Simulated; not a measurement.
System: a (111) slab cut from MgO (Fm-3m), ended by Mg above and O below, 24 atoms in the cell. Starting structure of the relaxation:

```xyz
24
Lattice="5.9506 0.0000 0.0000 -2.9753 5.1534 0.0000 0.0000 0.0000 22.0733" Properties=species:S:1:pos:R:3 pbc="T T T"
O     0.0000    1.7178    8.0000
O    -1.4877    4.2945    8.0000
O     2.9753    1.7178    8.0000
O     1.4877    4.2945    8.0000
Mg    1.4877    0.8589    9.2147
Mg    0.0000    3.4356    9.2147
Mg    4.4630    0.8589    9.2147
Mg    2.9753    3.4356    9.2147
O     1.4877    2.5767   10.4293
O     2.9753    0.0000   10.4293
O    -1.4877    2.5767   10.4293
O     0.0000    0.0000   10.4293
Mg    2.9753    1.7178   11.6440
Mg    1.4877    4.2945   11.6440
Mg    0.0000    1.7178   11.6440
Mg   -1.4877    4.2945   11.6440
O     2.9753    3.4356   12.8587
O     4.4630    0.8589   12.8587
O     0.0000    3.4356   12.8587
O     1.4877    0.8589   12.8587
Mg   -1.4877    2.5767   14.0733
Mg    0.0000    0.0000   14.0733
Mg    1.4877    2.5767   14.0733
Mg    2.9753    0.0000   14.0733
```

DFT PBE+D3(BJ), scalar-relativistic, plane waves, PAW, no spin polarisation, 3×3×1 k mesh.

What does the potential across the slab give for the work function?

The work function is 4.58 eV at the right face and 10.07 eV at the left. The vacuum level is 5.49 eV higher at the left than at the right, so the slab carries a dipole along its normal; the ramp in the vacuum, at or near the edge of the plot, is the dipole correction that keeps each side flat. The outermost atoms are 6.0 Å apart, which leaves 16.0 Å of vacuum in a cell 22.1 Å high.

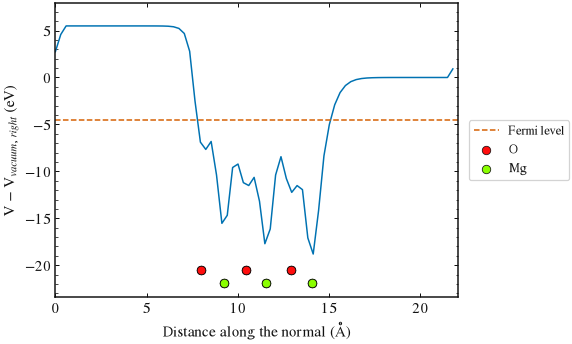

Plane-averaged electrostatic potential energy of an electron across the slab; circles at the bottom mark the heights of the atoms (positions after relaxation).

Timing: a run of the PBE+D3(BJ) relaxation behind this (24 atoms in its input) took 41 s on 4 threads of Arm Neoverse V2, with a peak memory of 1.2 GiB. Command: `dft run input.yaml --threads 4 --pin off --max-ram 10240MiB --backend cpu --events-out ev --progress --plain --runs-dir out`. The host was shared, and the program was a development build.
